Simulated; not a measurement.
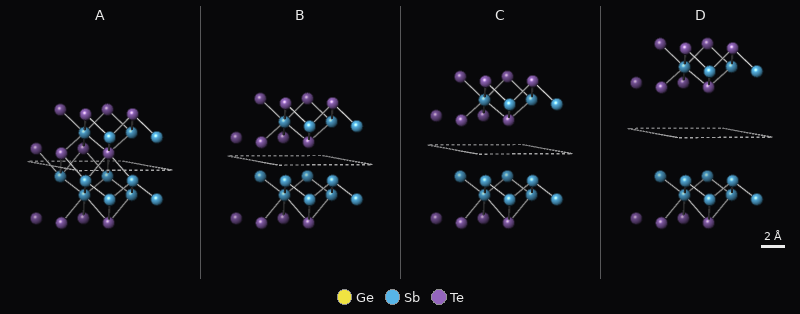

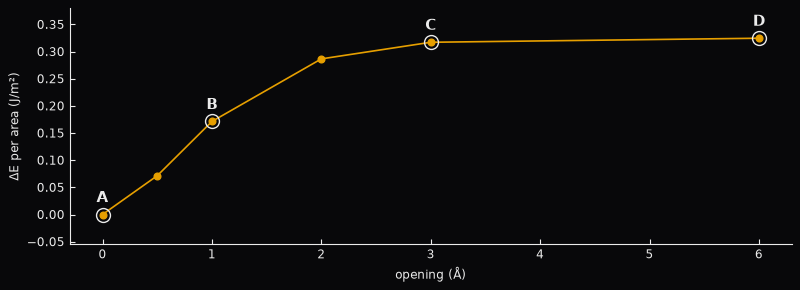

Energy scan for a crystal of GeSb₄Te₄ (P-3m1), in which the crystal is pulled apart rigidly along the normal of the (0 0 1) plane of the conventional cell, at a cut between a plane of Sb below and one of Te above, 2.39 Å apart. One cut stands in each cell, which starts 17.0 Å high; nothing is relaxed, and the dashed outline marks the cut. The lettered frames are marked on the plot. Style: ball-and-stick. Shown: the layers on both sides of the cut, from the side, nearly along the cut plane.

The calculation used DFT PBEsol, scalar-relativistic, plane waves, PAW. Set-up: plane-wave cutoff 420 eV; k-point mesh 11 × 11 × 3; occupations gaussian; smearing width 0.15 eV; no spin polarisation. Energies (free energies at the smearing named) are counted from the relaxed crystal.

Q: What does the scan show?

A: At the widest opening, 6.00 Å, the energy has risen by 0.325 J/m², where the curve has levelled off: this is the ideal work of separation, the sum of the two unrelaxed surface energies of a slab 17.0 Å thick. The steepest rise lies between 0.50 Å and 1.00 Å, with a mean traction of about 2 GPa.

Time and hardware: 6 of the runs behind this (PBEsol single point; inputs of 9 atoms) took 42 to 69 s of wall time each (median 49 s), on 2 threads of Intel Xeon Platinum 8488C (Sapphire Rapids). Launch command: `dft run input.yaml --threads 2 --pin off --max-ram 5120MiB --backend cpu --events-out ev --progress --plain --runs-dir out`. The hosts were shared, so the times are rough. The program was a development build.
